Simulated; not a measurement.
CdAu: geometry relaxation

CdAu (Pmma, 4 atoms in the cell), computed with DFT PBEsol, scalar-relativistic, plane waves, PAW, no spin polarisation.

The structure derives from an entry of the Crystallography Open Database. It belongs to a series of runs on one base structure; here: strain along c alone, the other axes held, atoms relaxed: +4.5 %.

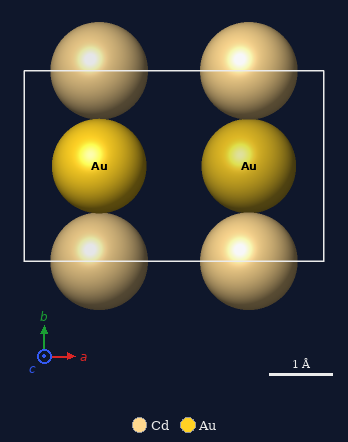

Fig. 1: The input geometry (spheres-only view of the cell of the calculation, along the c axis). An atom can appear more than once, as a periodic image.

Input file:
```yaml
crystal:
  lattice:
    - [4.7945216565, 0.0, 0.0]
    - [0.0, 3.0508064298, 0.0]
    - [0.0, 0.0, 5.1928846197]
  atoms:
    - { symbol: Cd, position: [0.25, 0.0, 0.3096915175] }
    - { symbol: Cd, position: [0.75, 0.0, 0.6903084825] }
    - { symbol: Au, position: [0.25, 0.5, 0.8155947621] }
    - { symbol: Au, position: [0.75, 0.5, 0.1844052379] }
basis:
  ecutwfc: 420
kpoints:
  mp_grid: { grid: [12, 18, 10] }
hamiltonian:
  xc: pbesol
scf:
  occupations: { method: gaussian, width: 0.1 }
output:
  forces: true
  stress: true
  eigenvalues: true
  write_density: true
  write_potential: true
  elf: true
  volumetric_format: npy
relax:
  adjacent_minimum: "off"
  f_tol: 0.008
  max_steps: 40
```

Machine: 1 thread of Arm Neoverse V1, 24 GiB of memory available, shared host.

Launched with:
```bash
dft run input.yaml --threads 1 --pin off --max-ram 2560MiB --backend cpu --events-out ev --progress --plain --runs-dir out
```

What the program printed:
```
Warning: output.stress: scf.convergence.dr2_threshold = 6.4e-8 eV (the default of a walk held to its f_tol) is looser than the 4e-10 eV advised for a printed stress (1e-10 eV for each atom of the cell: 4). What an SCF threshold leaves in a stress goes as its square root, and in the free energy as the threshold itself, and one threshold admits the most on a small cell: of the crystals measured, under no hybrid functional and no lock of the moments, on runs that ended without the residual-converged pass, on stresses that held no estimate of that error, the worst erred by over 100 MPa in a component at 1e-7 eV an atom and by under 5 at 1e-10. Every solve of this run answers to scf.convergence.dr2_threshold, and the tensor of one is reported: a single SCF on the reported geometry and on this run's grids (its basis.xc_grid and basis.ecutrho_ratio typed), with scf.convergence.dr2_threshold at 4e-10 eV or tighter, prints it and tightens no other solve. Else set scf.convergence.dr2_threshold to 4e-10 eV or tighter. The threshold is an SCF's pass mark: one that does not reach it within its budget of iterations ends unconverged, or closes short of it on a stop that the run arms, and scf.convergence.dr2_threshold's page says what that costs each kind of run
Engine: dft, aarch64-unknown-linux-gnu
Pseudopotentials: kind: paw
Pseudopotential: Cd, paw, valence charge 20, recommended cutoff 420 eV (normal), Cd.paw
Pseudopotential: Au, paw, valence charge 19, recommended cutoff 420 eV (normal), Au.paw
Functional definition: PBEsol
  exchange = pbesol_x
  correlation = pbesol_c
Crystal: 4 atoms, lattice volume = 75.957 Å³
Basis set: ecut = 420 eV, 1463 PW (Γ), exchange–correlation on 72×48×72 points (8 copies of the dense FFT grid, shifted against one another)
Bands: 47, of which v1, the nominal top of the filled ones, is band 39 counted from 1 (38 counted from 0)
Symmetry: 8 space group operations
Space group: Pmma (ITA 51), of the structure as read, at distance tolerance 4.2e-5 Å
k-points: 420 of 2160
Non-local potential: Cd, projectors of the file, l = 0: 3, l = 1: 2, l = 2: 2, l = 3: 1
Non-local potential: Au, projectors of the file, l = 0: 3, l = 1: 2, l = 2: 2, l = 3: 1
PAW form: soft (Blöchl's): semilocal exchange-correlation on the pseudo side does not see the compensation charge
PAW frozen core: Cd, regenerated for the run's functional, and the local potential with it (the file was generated under x = pbe(κ = 0.804, μ = 0.2195149727645171), c = pbe(β = 0.06672455060314922))
PAW frozen core: Au, regenerated for the run's functional, and the local potential with it (the file was generated under x = pbe(κ = 0.804, μ = 0.2195149727645171), c = pbe(β = 0.06672455060314922))
PAW one-centre angular grid: Cd, 590 points (default); XC on 64 Gauss nodes
PAW one-centre angular grid: Au, 590 points (default); XC on 64 Gauss nodes
Initial density: superposition of atomic densities (neutral atoms: chi_scale 0, normalization atom), corrected by the library's trained network
Initial wavefunctions: pseudopotential atomic-orbital guess
Functional: x = pbesol(κ = 0.804, μ = 0.12345679012345678), c = pbesol(β = 0.046)
SCF iter   1: F=—  HF=-42383.037916 eV  |F-HF|=—  |Δ(HF+E_count)|=         —  Δρ=5.79e-3  dr2=2.26e-2  ethr=1.77e-3  ⟨swp⟩=6.0  Hψ=66126  notcnv=0  defer=301
preconditioner: auto → Kerker (q_TF=auto, 2.740 Å⁻¹)  [metal: Δε(μ)=0.004 eV  Ē_g=11.906 eV  σ=0.100 eV  W_gap=0.02  n_scr=30 (ndim 8)  ℏωp=28.9 eV  f_vac=0.000  D(μ)=1.03/eV (n_scr^D=4)]
SCF iter   2: F=—  HF=-42383.033647 eV  |F-HF|=—  |Δ(HF+E_count)|=   4.27e-3  Δρ=2.19e-3  dr2=3.09e-3  ethr=2.90e-5  ⟨swp⟩=2.4  Hψ=33513  notcnv=0  defer=359
SCF iter   3: F=—  HF=-42383.032853 eV  |F-HF|=—  |Δ(HF+E_count)|=   7.94e-4  Δρ=6.29e-4  dr2=1.76e-4  ethr=3.96e-6  ⟨swp⟩=2.1  Hψ=27536  notcnv=0  defer=359
SCF iter   4: F=—  HF=-42383.032843 eV  |F-HF|=—  |Δ(HF+E_count)|=   9.78e-6  Δρ=9.35e-5  dr2=7.48e-6  ethr=2.25e-7  ⟨swp⟩=2.2  Hψ=34215  notcnv=0  defer=359
iter 5 did not close the SCF: its close was put off for the readings that it lacked (scf_convergence_deferred on its scf_iter line)
SCF iter   5: F=-42383.032841 eV  HF=-42383.032842 eV  |F-HF|=4.76e-7  |Δ(HF+E_count)|=   1.32e-6  Δρ=2.35e-5  dr2=7.58e-7  ethr=9.58e-9  ⟨swp⟩=1.9  Hψ=21609  notcnv=0  defer=359
SCF iter   6: F=-42383.032842 eV  HF=-42383.032842 eV  |F-HF|=2.20e-8  |Δ(HF+E_count)|=   1.75e-7  Δρ=5.70e-6  dr2=3.56e-8  ethr=9.71e-10  ⟨swp⟩=11.0  Hψ=139232  notcnv=0
SCF 1 converged in 6 iterations: F = -42383.032842 eV  dr2 = 3.56e-8
  greatest PAW one-centre occupation: 1.001 electrons in one spin orbital (limit 2), on the Au atom at site 3 (counted from 0), in its partial waves of l = 0
relax step   1: F+E_penalty+E_count = -42383.03284176 eV  Δ(F+E_penalty+E_count) = +0.000e0 eV  max|allowed force component| = 2.052e-2 eV/Å  Δτ_max = 0.0000 Å  (6 SCF iters, dr2 threshold 1.60e-6 eV, accepted)
Initial density: handed on by an earlier stage of this run
Initial wavefunctions: those handed on with the density
iter 1 solved again at ethr=9.39e-7 eV; its pass at ethr=3.10e-3 eV (dr2=7.32e-4 eV) is discarded
SCF iter   1: F=—  HF=-42383.033167 eV  |F-HF|=—  |Δ(HF+E_count)|=         —  Δρ=8.02e-4  dr2=7.66e-4  ethr=9.39e-7  ⟨swp⟩=1.9  Hψ=53530  notcnv=0  defer=1043
preconditioner: auto → Kerker (q_TF=auto, 2.740 Å⁻¹)  [metal: Δε(μ)=0.008 eV  Ē_g=11.951 eV  σ=0.100 eV  W_gap=0.04  n_scr=30 (ndim 8)  ℏωp=28.9 eV  f_vac=0.000  D(μ)=1.04/eV (n_scr^D=4)]
SCF iter   2: F=—  HF=-42383.033021 eV  |F-HF|=—  |Δ(HF+E_count)|=   1.46e-4  Δρ=4.65e-4  dr2=2.86e-4  ethr=9.39e-7  ⟨swp⟩=1.1  Hψ=18756  notcnv=0  defer=1043
SCF iter   3: F=—  HF=-42383.032939 eV  |F-HF|=—  |Δ(HF+E_count)|=   8.11e-5  Δρ=6.93e-5  dr2=3.00e-6  ethr=3.66e-7  ⟨swp⟩=2.0  Hψ=24262  notcnv=0  defer=1043
SCF iter   4: F=—  HF=-42383.032934 eV  |F-HF|=—  |Δ(HF+E_count)|=   5.80e-6  Δρ=2.11e-5  dr2=1.18e-6  ethr=3.84e-9  ⟨swp⟩=2.3  Hψ=29444  notcnv=0  defer=1043
SCF iter   5: F=—  HF=-42383.032933 eV  |F-HF|=—  |Δ(HF+E_count)|=   2.61e-7  Δρ=7.45e-6  dr2=1.70e-7  ethr=1.51e-9  ⟨swp⟩=2.0  Hψ=23510  notcnv=0  defer=1043
SCF iter   6: F=-42383.032933 eV  HF=-42383.032933 eV  |F-HF|=6.26e-9  |Δ(HF+E_count)|=   3.71e-8  Δρ=3.69e-6  dr2=9.41e-9  ethr=8.21e-11  ⟨swp⟩=12.4  Hψ=116566  notcnv=0
SCF 2 converged in 6 iterations: F = -42383.032933 eV  dr2 = 9.41e-9
relax step   2: F+E_penalty+E_count = -42383.03293337 eV  Δ(F+E_penalty+E_count) = -9.161e-5 eV  max|allowed force component| = 1.087e-2 eV/Å  Δτ_max = 0.0064 Å  (6 SCF iters, accepted)
SCF iter   1: F=—  HF=-42383.032977 eV  |F-HF|=—  |Δ(HF+E_count)|=         —  Δρ=2.30e-4  dr2=6.66e-5  ethr=1.23e-6  ⟨swp⟩=2.0  Hψ=33837  notcnv=0  defer=814
preconditioner: auto → Kerker (q_TF=auto, 2.740 Å⁻¹)  [metal: Δε(μ)=0.008 eV  Ē_g=11.951 eV  σ=0.100 eV  W_gap=0.05  n_scr=30 (ndim 8)  ℏωp=28.9 eV  f_vac=0.000  D(μ)=1.04/eV (n_scr^D=4)]
SCF iter   2: F=—  HF=-42383.032974 eV  |F-HF|=—  |Δ(HF+E_count)|=   2.89e-6  Δρ=1.25e-4  dr2=2.67e-5  ethr=8.53e-8  ⟨swp⟩=1.0  Hψ=23100  notcnv=0  defer=806
SCF iter   3: F=—  HF=-42383.032961 eV  |F-HF|=—  |Δ(HF+E_count)|=   1.37e-5  Δρ=3.21e-5  dr2=8.00e-7  ethr=3.42e-8  ⟨swp⟩=2.0  Hψ=28244  notcnv=0  defer=806
SCF iter   4: F=—  HF=-42383.032961 eV  |F-HF|=—  |Δ(HF+E_count)|=   1.70e-7  Δρ=1.13e-5  dr2=2.97e-7  ethr=1.03e-9  ⟨swp⟩=2.0  Hψ=29676  notcnv=0  defer=806
SCF iter   5: F=-42383.032960 eV  HF=-42383.032960 eV  |F-HF|=2.47e-9  |Δ(HF+E_count)|=   6.84e-8  Δρ=3.22e-6  dr2=5.62e-9  ethr=8.21e-11  ⟨swp⟩=10.2  Hψ=126671  notcnv=0
SCF 3 converged in 5 iterations: F = -42383.032960 eV  dr2 = 5.62e-9
relax step   3: F+E_penalty+E_count = -42383.03296046 eV  Δ(F+E_penalty+E_count) = -2.709e-5 eV  max|allowed force component| = 1.075e-3 eV/Å  Δτ_max = 0.0023 Å  (5 SCF iters, accepted)
```

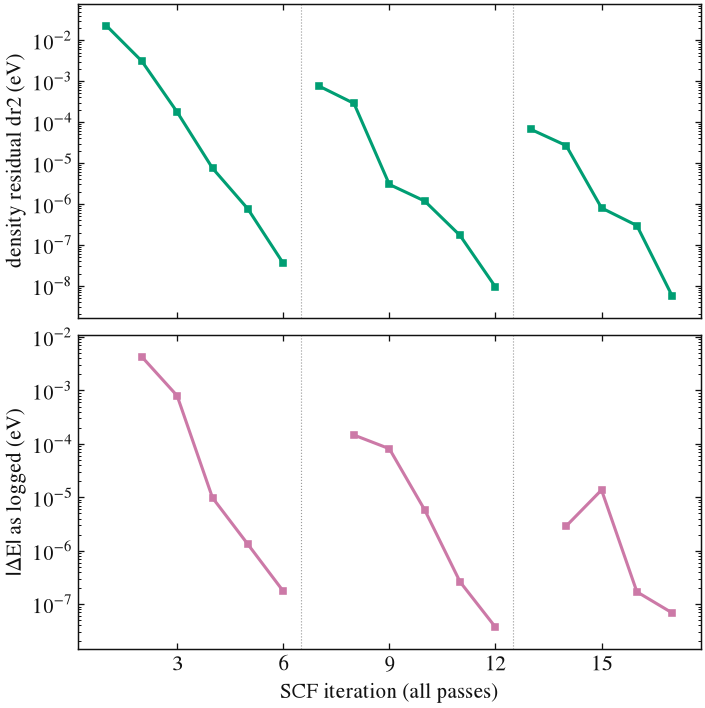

Fig. 2: Convergence of the self-consistent field: density residual dr2 and size of the energy change against the SCF iteration. The dotted lines part the SCF passes of the relaxation: geometry steps, rejected trials and re-solves on a re-selected basis. The passes take 6, 6 and 5 iterations.

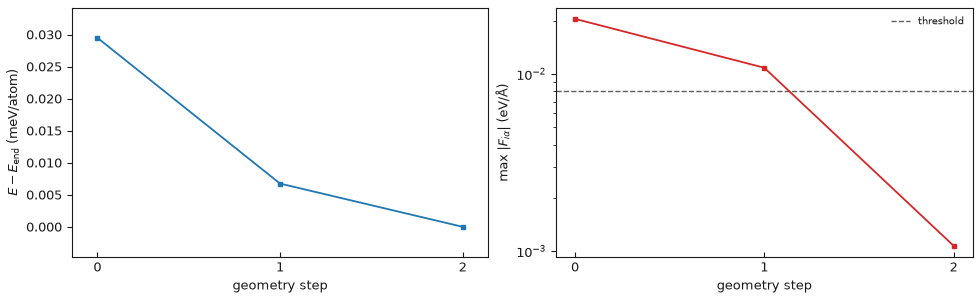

Fig. 3: Progress of the relaxation, step by step (the first geometry is step 0 here and step 1 in the log). The largest moves, 0.006 Å, are those of Au3 and Au4. Largest moves by element: Au 0.006 Å, Cd 0.002 Å. The cell doesn't change. Distances before and after: Au3–Au4 3.068 → 3.060 Å. The space group stays Pmma (No. 51). The energy falls by next to nothing (0.0 meV per atom) in 2 geometry steps. Largest force component: 0.021 eV/Å at the start, 0.0011 eV/Å at the end. (Atoms are counted from 1 in the order of the input.)

```
SCF converged after 5 iterations
Free energy (F): -42383.032960 eV
Harris-Foulkes:  -42383.032960 eV  (|F-HF|=2.47e-9)
Internal energy: -42383.027773 eV  (E = F + TS)
E sigma→0 (E₀):  -42383.030367 eV
Entropy (-TS):   -0.005187 eV (-1.297 meV/atom)
Fermi energy:    17.380465 eV
--- Per-component energies (eV) ---
  E_band       = -1212.250372
  E_kinetic    = 2217.581168
  E_local      = -9162.075034  (includes V_loc(G=0)·N_el)
  E_nonlocal   = 225.337317
  E_hartree    = 4151.347890
  E_xc         = -804.695993
  E_vxc        = -992.108480  (∫ρ·V_xc dr)
  E_paw        = -27157.059187  (= ΣΔE_a)
  E_vpaw       = -1803.687215  (= ΣTr[D̂ρ^β])
  E_aug_tail   = 0.002855  (compensation charges beyond the density's cutoff)
  E_ewald      = -11854.769667
  E_core_change = 1.302878  (= ΣΔE_core)
  E_smearing   = -0.005187  (= −TS)
  E_closure    = -0.000000  (closes the sum)
  Σ components = -42383.032960   (vs F -42383.032960, Δ=0.00e0)
--- Forces (eV/Å), atoms counted from 1 ---
  atom   1  Cd     0.00000000     0.00000000     0.00107524
  atom   2  Cd     0.00000000     0.00000000    -0.00107524
  atom   3  Au     0.00000000     0.00000000     0.00014424
  atom   4  Au     0.00000000     0.00000000    -0.00014424
  max |Σ_I F_I| component: 0.00e0 eV/Å
--- Stress (GPa, compression-positive) ---
       -3.857537       0.000000       0.000000
        0.000000      -4.166384       0.000000
        0.000000       0.000000      -5.277006
  P = ⅓ Tr σ = -4.4336 GPa (-44.336 kbar)
--- Band table (eV; the first three rows and the last of 420) ---
  k-point 0: bands = ["-88.3404", "-88.3389", "-85.2536", "-85.2525", "-46.3412", "-46.3402", "-46.3387", "-46.3344", "-46.3291", "-46.3266", "-39.7662", "-39.7375", "-39.7331", "-39.7179", "-39.6831", "-39.6789", "7.9301", "7.9788", "8.0139", "8.1579", "8.1894", "8.7319", "8.8009", "8.8206", "8.9695", "8.9765", "9.0787", "11.2878", "12.1214", "12.2868", "12.4371", "13.2727", "13.7705", "13.8231", "13.8623", "14.0540", "14.1523", "15.6750", "15.7770", "16.5567", "18.9391", "21.6519", "22.0462", "23.7733", "25.0390", "26.8274", "30.3763"]
  k-point 1: bands = ["-88.3404", "-88.3389", "-85.2536", "-85.2525", "-46.3412", "-46.3402", "-46.3387", "-46.3344", "-46.3291", "-46.3266", "-39.7662", "-39.7374", "-39.7331", "-39.7180", "-39.6831", "-39.6789", "7.9451", "8.0229", "8.0416", "8.1607", "8.2049", "8.7355", "8.8015", "8.8295", "8.9660", "8.9799", "9.0633", "11.2731", "12.1131", "12.2672", "12.4405", "13.1801", "13.7510", "13.7681", "13.8087", "14.0316", "14.1540", "14.9514", "15.9727", "17.4263", "19.0110", "21.2163", "21.8091", "24.4135", "25.1539", "27.0901", "30.3672"]
  k-point 2: bands = ["-88.3404", "-88.3389", "-85.2536", "-85.2525", "-46.3411", "-46.3402", "-46.3387", "-46.3343", "-46.3291", "-46.3267", "-39.7661", "-39.7373", "-39.7331", "-39.7182", "-39.6831", "-39.6789", "7.9662", "8.0810", "8.1437", "8.2289", "8.2488", "8.7456", "8.8141", "8.8535", "8.9562", "8.9883", "9.0195", "11.1932", "12.0830", "12.2127", "12.4512", "12.9125", "13.5160", "13.7619", "13.7712", "13.9734", "14.1583", "14.2027", "16.4586", "18.3769", "19.4982", "20.5255", "21.2154", "25.4896", "25.7151", "27.7608", "29.5760"]
  k-point 419: bands = ["-88.3380", "-88.3380", "-85.2516", "-85.2516", "-46.3661", "-46.3661", "-46.3368", "-46.3368", "-46.3245", "-46.3245", "-39.7525", "-39.7525", "-39.7392", "-39.7392", "-39.7155", "-39.7155", "7.9200", "7.9200", "8.4075", "8.4075", "8.4273", "8.4273", "8.5897", "8.5897", "9.2552", "9.2552", "11.6907", "11.6907", "12.8495", "12.8495", "13.3027", "13.3027", "13.6273", "13.6273", "14.4043", "14.4043", "16.2719", "16.2719", "16.5465", "16.5465", "18.5637", "18.5637", "19.8140", "19.8140", "27.5828", "27.5828", "28.3893"]
--- Relaxed structure (3 steps of the walk, 3 accepted, 0 SCFs on fresh bases) ---
  F+E_penalty+E_count = -42383.03296046 eV   max|allowed force component| = 1.075e-3 eV/Å
  atoms:
    - { symbol: Cd, position: [0.25000000000000006, -9.863836357203211e-37, 0.3100498969959152] }
    - { symbol: Cd, position: [0.7500000000000001, -9.863836357203211e-37, 0.689950103004085] }
    - { symbol: Au, position: [0.25000000000000006, 0.5000000000000001, 0.8168426248807709] }
    - { symbol: Au, position: [0.7500000000000001, 0.5000000000000001, 0.18315737511922917] }
```

Trajectory as extended XYZ (Å, eV, eV/Å), 3 frames, from step=1 to step=3:
```
4
Lattice="4.7945 0.0000 0.0000 0.0000 3.0508 0.0000 0.0000 0.0000 5.1929" Properties=species:S:1:pos:R:3:forces:R:3 step=1 energy=-42383.03284
Cd    1.1986    0.0000    1.6082    0.0000   0.0000  -0.0092
Cd    3.5959    0.0000    3.5847    0.0000   0.0000   0.0092
Au    1.1986    1.5254    4.2353    0.0000   0.0000   0.0205
Au    3.5959    1.5254    0.9576    0.0000   0.0000  -0.0205
4
Lattice="4.7945 0.0000 0.0000 0.0000 3.0508 0.0000 0.0000 0.0000 5.1929" Properties=species:S:1:pos:R:3:forces:R:3 step=2 energy=-42383.03293
Cd    1.1986    0.0000    1.6078    0.0000   0.0000   0.0109
Cd    3.5959    0.0000    3.5851    0.0000   0.0000  -0.0109
Au    1.1986    1.5254    4.2417    0.0000   0.0000  -0.0063
Au    3.5959    1.5254    0.9512    0.0000   0.0000   0.0063
4
Lattice="4.7945 0.0000 0.0000 0.0000 3.0508 0.0000 0.0000 0.0000 5.1929" Properties=species:S:1:pos:R:3:forces:R:3 step=3 energy=-42383.03296
Cd    1.1986    0.0000    1.6101    0.0000   0.0000   0.0011
Cd    3.5959    0.0000    3.5828    0.0000   0.0000  -0.0011
Au    1.1986    1.5254    4.2418    0.0000   0.0000   0.0001
Au    3.5959    1.5254    0.9511    0.0000   0.0000  -0.0001
```

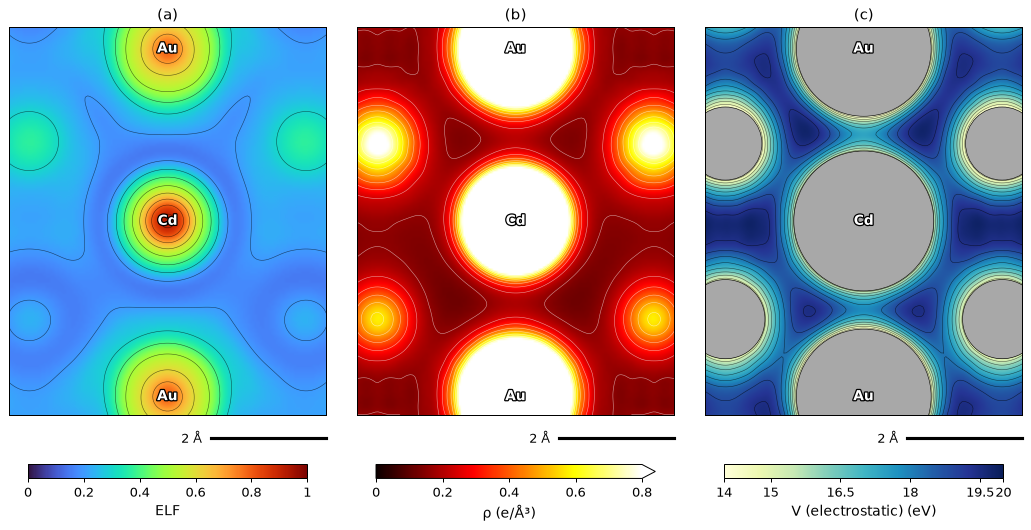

Fig. 4: (a) electron localisation function; (b) valence pseudo-density; (c) electrostatic potential energy of an electron on the (011̄) plane of the conventional cell. Grey discs, where drawn, cover atomic cores. Atoms in the plane: Cd and Au. Cd–Au (2.98 Å): ρ is about 0.21 e/Å³ halfway; the ELF is about 0.20 at the midpoint; no shared electron pair. Cd–Au (3.04 Å): ρ is about 0.2 e/Å³ halfway; the ELF is about 0.20 at the midpoint (no localised pair between them). Away from the nuclei the density in this plane falls to 0.12 e/Å³ at its lowest. The strong features right at Cd and Au lie inside the PAW spheres (semicore, d or f shells) and say nothing about bonding. Outside the cores the potential energy rises away from the atoms and is highest about 1.7 Å from the nearest atoms; outside the discs it spans about 6 eV, and its zero is arbitrary. The plotted fields are those of the smooth pseudo-waves, so they aren't physical inside the PAW spheres.

Key numbers:

```csv
quantity,value
outcome,converged
space group (tolerance 0.01 Å),Pmma (51)
electrons treated,78
free energy,−42383.0330 eV
Fermi energy,17.380 eV
gap on the k-point mesh,none (metallic)
pressure,−4.43 GPa
final volume,75.96 Å³
largest force (length of the vector) at the end,0.001 eV/Å
final cell,"a = 4.795 Å, b = 3.051 Å, c = 5.193 Å, α = 90.00°, β = 90.00°, γ = 90.00°"
wall time,4.1 min
peak memory,1.1 GiB
```

Notes:

Warnings of the run: the SCF threshold is looser than advised for the printed stress. Spin–orbit coupling is left out, which matters for Au.
